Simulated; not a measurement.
## Band-structure calculation of InSe (part 2 of 2)

Continued. System: InSe (8 atoms in the cell). Method: DFT PBEsol, spin-orbit coupling, plane waves, PAW; cutoff 420 eV, 12×12×2 k-mesh, Gaussian smearing of 0.02 eV. The structure derives from a Materials Project entry.

Geometry of the input (Å; fractional positions):
```
4.0084  0.0000  0.0000
-2.0042  3.4713  0.0000
0.0000  0.0000  16.8663
In 0.0000  0.0000  0.5823
In 0.0000  0.0000  0.4177
In 0.3333  0.6667  0.9177
In 0.3333  0.6667  0.0823
Se 0.6667  0.3333  0.8419
Se 0.6667  0.3333  0.1581
Se 0.3333  0.6667  0.6581
Se 0.3333  0.6667  0.3419
```

### Output, continued
```
  k-point 0: bands = ["-40.9403", "-40.9403", "-40.9402", "-40.9402", "-40.9378", "-40.9378", "-40.9378", "-40.9378", "-40.9141", "-40.9141", "-40.9141", "-40.9141", "-40.9113", "-40.9113", "-40.9113", "-40.9113", "-40.0515", "-40.0515", "-40.0515", "-40.0515", "-40.0491", "-40.0491", "-40.0491", "-40.0491", "-40.0293", "-40.0293", "-40.0293", "-40.0293", "-40.0265", "-40.0265", "-40.0265", "-40.0265", "-40.0174", "-40.0174", "-40.0174", "-40.0174", "-40.0146", "-40.0146", "-40.0146", "-40.0146", "-7.9456", "-7.9456", "-7.9398", "-7.9398", "-7.8825", "-7.8825", "-7.8766", "-7.8766", "-7.8666", "-7.8666", "-7.8607", "-7.8607", "-7.8403", "-7.8403", "-7.8345", "-7.8345", "-7.0994", "-7.0994", "-7.0936", "-7.0936", "-7.0712", "-7.0712", "-7.0652", "-7.0652", "-7.0576", "-7.0576", "-7.0517", "-7.0517", "-6.9949", "-6.9949", "-6.9890", "-6.9890", "-6.9443", "-6.9443", "-6.9270", "-6.9270", "-6.8752", "-6.8752", "-6.8693", "-6.8693", "-6.4359", "-6.4359", "-6.2651", "-6.2651", "-6.1943", "-6.1943", "-6.0229", "-6.0229", "0.7184", "0.7184", "1.0495", "1.0495", "2.7746", "2.7746", "3.6513", "3.6513", "5.4271", "5.4271", "5.5879", "5.5879", "5.7401", "5.7401", "5.7842", "5.7842", "5.7914", "5.7914", "5.8796", "5.8796", "5.9530", "5.9530", "6.0393", "6.0393", "6.1195", "6.1195", "7.1093", "7.1093", "7.4541", "7.4541", "8.7279", "8.7279", "9.0859", "9.0859", "9.1582", "9.1582", "11.1150", "11.1150", "11.1958", "11.1958", "11.4889", "11.4889", "11.5707", "11.5707", "12.3401", "12.3401", "12.3902", "12.3902", "12.5050", "12.5050", "12.7131", "12.7131"]
  k-point 1: bands = ["-40.9403", "-40.9403", "-40.9403", "-40.9403", "-40.9378", "-40.9378", "-40.9378", "-40.9378", "-40.9141", "-40.9141", "-40.9141", "-40.9141", "-40.9113", "-40.9113", "-40.9113", "-40.9113", "-40.0515", "-40.0515", "-40.0515", "-40.0515", "-40.0491", "-40.0491", "-40.0491", "-40.0491", "-40.0293", "-40.0293", "-40.0293", "-40.0293", "-40.0265", "-40.0265", "-40.0265", "-40.0265", "-40.0174", "-40.0174", "-40.0174", "-40.0174", "-40.0146", "-40.0146", "-40.0146", "-40.0146", "-7.9456", "-7.9456", "-7.9398", "-7.9398", "-7.8825", "-7.8825", "-7.8766", "-7.8766", "-7.8666", "-7.8666", "-7.8607", "-7.8607", "-7.8403", "-7.8403", "-7.8345", "-7.8345", "-7.0994", "-7.0994", "-7.0937", "-7.0937", "-7.0712", "-7.0712", "-7.0652", "-7.0652", "-7.0576", "-7.0576", "-7.0517", "-7.0517", "-6.9949", "-6.9949", "-6.9891", "-6.9891", "-6.9384", "-6.9384", "-6.9335", "-6.9335", "-6.8752", "-6.8752", "-6.8693", "-6.8693", "-6.3770", "-6.3770", "-6.3761", "-6.3761", "-6.0830", "-6.0830", "-6.0815", "-6.0815", "0.8630", "0.8630", "0.8660", "0.8660", "3.1797", "3.1797", "3.1849", "3.1849", "5.5990", "5.5990", "5.6024", "5.6024", "5.7434", "5.7434", "5.7438", "5.7438", "5.9056", "5.9056", "5.9100", "5.9100", "6.0856", "6.0856", "6.0902", "6.0902", "6.2177", "6.2177", "6.2457", "6.2457", "8.2265", "8.2265", "8.2848", "8.2848", "9.1371", "9.1371", "9.1543", "9.1543", "11.1504", "11.1504", "11.1574", "11.1574", "11.5250", "11.5250", "11.5314", "11.5314", "12.4442", "12.4442", "12.4486", "12.4486", "12.5580", "12.5580", "12.6019", "12.6019"]
  k-point 2: bands = ["-40.9402", "-40.9402", "-40.9402", "-40.9402", "-40.9378", "-40.9378", "-40.9378", "-40.9378", "-40.9141", "-40.9141", "-40.9141", "-40.9141", "-40.9113", "-40.9113", "-40.9113", "-40.9113", "-40.0515", "-40.0515", "-40.0515", "-40.0515", "-40.0491", "-40.0491", "-40.0491", "-40.0491", "-40.0293", "-40.0293", "-40.0293", "-40.0293", "-40.0265", "-40.0265", "-40.0265", "-40.0265", "-40.0174", "-40.0174", "-40.0174", "-40.0174", "-40.0146", "-40.0146", "-40.0146", "-40.0146", "-7.9503", "-7.9503", "-7.9445", "-7.9445", "-7.8865", "-7.8865", "-7.8806", "-7.8806", "-7.8724", "-7.8724", "-7.8665", "-7.8665", "-7.8401", "-7.8401", "-7.8343", "-7.8343", "-7.1380", "-7.1380", "-7.1316", "-7.1316", "-7.0798", "-7.0798", "-7.0739", "-7.0739", "-7.0577", "-7.0577", "-7.0518", "-7.0518", "-6.9951", "-6.9951", "-6.9892", "-6.9892", "-6.9342", "-6.9342", "-6.9236", "-6.9236", "-6.8674", "-6.8674", "-6.8616", "-6.8616", "-6.3503", "-6.3503", "-6.1943", "-6.1943", "-6.1150", "-6.1150", "-5.9541", "-5.9541", "0.7685", "0.7685", "1.0743", "1.0743", "2.8074", "2.8074", "3.5388", "3.5388", "5.1216", "5.1216", "5.3034", "5.3034", "5.3577", "5.3577", "5.5288", "5.5288", "5.6813", "5.6813", "5.7567", "5.7567", "5.8259", "5.8259", "5.9157", "5.9157", "5.9879", "5.9879", "7.0500", "7.0500", "7.9961", "7.9961", "8.9316", "8.9316", "9.4823", "9.4823", "9.5165", "9.5165", "10.9008", "10.9008", "10.9353", "10.9353", "11.4286", "11.4286", "11.5126", "11.5126", "12.1105", "12.1105", "12.3086", "12.3086", "12.4846", "12.4846", "12.7404", "12.7404"]
  k-point 37: bands = ["-40.9401", "-40.9401", "-40.9401", "-40.9401", "-40.9377", "-40.9377", "-40.9377", "-40.9377", "-40.9141", "-40.9141", "-40.9141", "-40.9141", "-40.9113", "-40.9113", "-40.9113", "-40.9113", "-40.0513", "-40.0513", "-40.0513", "-40.0513", "-40.0489", "-40.0489", "-40.0489", "-40.0489", "-40.0293", "-40.0293", "-40.0293", "-40.0293", "-40.0266", "-40.0266", "-40.0265", "-40.0265", "-40.0173", "-40.0173", "-40.0173", "-40.0173", "-40.0145", "-40.0145", "-40.0145", "-40.0145", "-8.0490", "-8.0434", "-8.0303", "-8.0247", "-8.0059", "-8.0003", "-7.9958", "-7.9902", "-7.9188", "-7.9129", "-7.8469", "-7.8411", "-7.8377", "-7.8318", "-7.8296", "-7.8237", "-7.3689", "-7.3635", "-7.2123", "-7.2067", "-7.2020", "-7.1982", "-7.1963", "-7.1925", "-7.0746", "-7.0688", "-6.9925", "-6.9867", "-6.9861", "-6.9802", "-6.9760", "-6.9702", "-6.9458", "-6.9399", "-6.9230", "-6.9172", "-6.8048", "-6.7993", "-6.7927", "-6.7871", "-4.9613", "-4.9585", "-4.9353", "-4.9324", "-4.8822", "-4.8794", "-4.8712", "-4.8683", "0.7936", "0.8031", "0.8579", "0.8674", "1.5302", "1.5468", "1.6317", "1.6486", "3.0441", "3.0723", "3.1156", "3.1410", "3.3109", "3.3603", "3.4133", "3.4629", "4.4599", "4.5044", "4.5641", "4.6099", "4.6841", "4.6863", "4.9674", "5.0073", "5.1652", "5.2607", "5.4633", "5.5160", "8.6563", "8.6981", "8.8777", "8.8916", "9.3465", "9.4279", "9.5602", "9.6704", "10.1407", "10.2194", "10.4783", "10.5242", "11.1511", "11.2372", "11.6223", "11.6573", "12.6771", "12.7186", "12.8288", "12.8837", "13.5051", "13.5981", "13.6062", "13.6638"]
--- Löwdin populations: 8 sites ---
  site symbol       q [e]
     0     In     12.7847
     1     In     12.7847
     2     In     12.7855
     3     In     12.7855
     4     Se     16.1640
     5     Se     16.1640
     6     Se     16.1594
     7     Se     16.1594
  spilling = 0.001835 (of n_electrons = 116.000000)
```

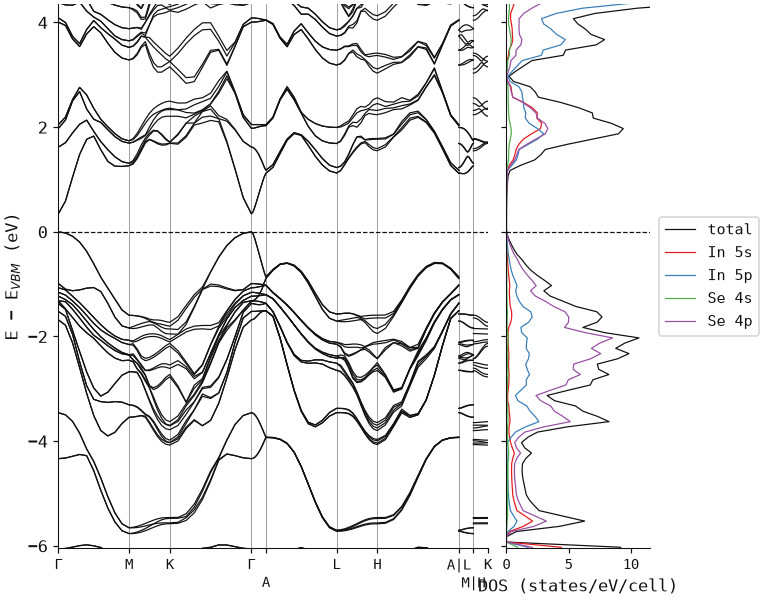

Figure 1. Band structure along Γ–M–K–Γ–A–L–H–A|L–M|H–K and density of states (projected on Löwdin-orthogonalised atomic shells), with energies from the valence-band top. There is a gap of 0.34 eV on this path, direct, at Γ.

### Key numbers

| quantity | value |
| --- | --- |
| outcome | converged |
| space group (tolerance 0.01 Å) | P-6m2 (187) |
| electrons treated | 116 |
| free energy | −43810.4642 eV |
| Fermi energy | 7.282 eV |
| gap on the k-point mesh | 0.34 eV |
| gap on the band path | 0.34 eV |
| net moment of the cell | 0.00 μB |
| integrated absolute moment | 0.00 μB |
| pressure | −0.04 GPa |
| largest force (length of the vector) | 0.006 eV/Å |
| hardware | 4 threads of Intel Xeon (Granite Rapids), 32 GiB of memory available, shared host |
| wall time | 2.6 min (CPU time 10 min) |
| peak memory | 4.7 GiB |
